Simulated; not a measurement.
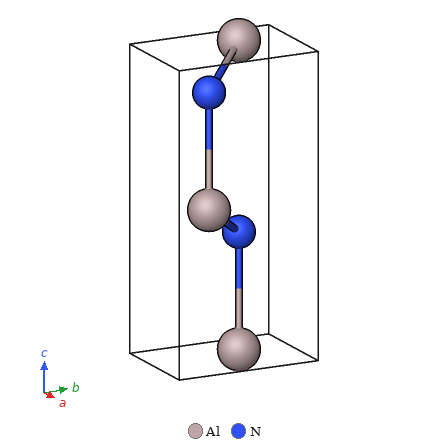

System: AlN, space group P6_3mc (No. 186). The picture shows the conventional cell.

Structure:
```yaml
crystal:
  lattice:
    - [3.11300, 0.00000, 0.00000]
    - [-1.55650, 2.69594, 0.00000]
    - [0.00000, 0.00000, 4.98100]
  atoms:
    - { symbol: Al, position: [0.66667, 0.33333, 0.50000] }
    - { symbol: Al, position: [0.33333, 0.66667, 0.00000] }
    - { symbol: N, position: [0.66667, 0.33333, 0.88000] }
    - { symbol: N, position: [0.33333, 0.66667, 0.38000] }
```

Method: plane-wave DFT, no spin polarisation; energies at scaled volumes of the given cell, shape and fractions fixed, counted from the fit's minimum, third-order Birch-Murnaghan fit. Level: PBE.

- k mesh: 10×10×6
- occupations: Fermi–Dirac
- smearing width: 0.05 eV
- potentials: JTH PAW
- wave cutoff: 1320 eV
- density cutoff: 5280 eV

What does the calculation give for the energy and pressure against volume? The volume takes the values 9.82, 10.03, 10.24, 10.45, 10.66, 10.87, 11.08 Å³/atom.

A third-order Birch–Murnaghan fit gives V0 = 10.67 Å³/atom, B0 = 195 GPa and B′ = 3.9. The energy is 46.47 meV/atom at volume 9.82 Å³/atom and 9.02 meV/atom at 11.08 Å³/atom; the lowest computed point is at volume 10.66 Å³/atom (0.00 meV/atom), and no other minimum shows. The pressure falls from 18.88 GPa at volume 9.82 Å³/atom to −6.83 GPa at 11.08 Å³/atom, and changes sign near 10.67 Å³/atom.

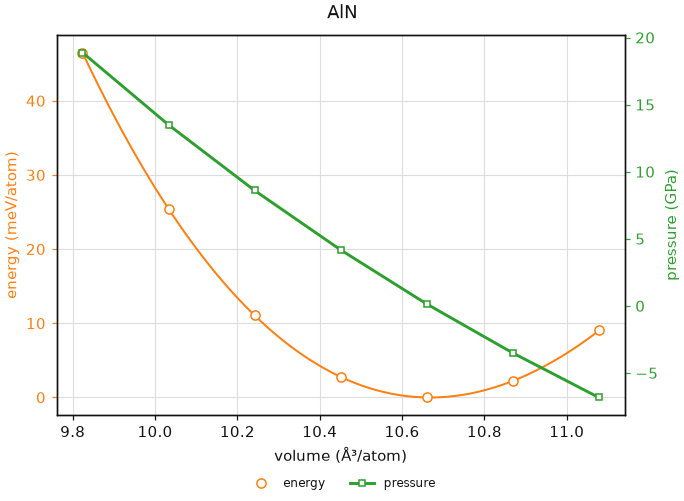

Caveats: the atomic fractions, and in a volume scan the shape, are frozen while scaling, which makes layered, chain and framework solids too stiff.

Timing: the PBE equation of state behind this (4 atoms in its input) took 40 s of wall time on 2 threads of Arm Neoverse V2. The host was shared, so the time is rough. The program was a development build.
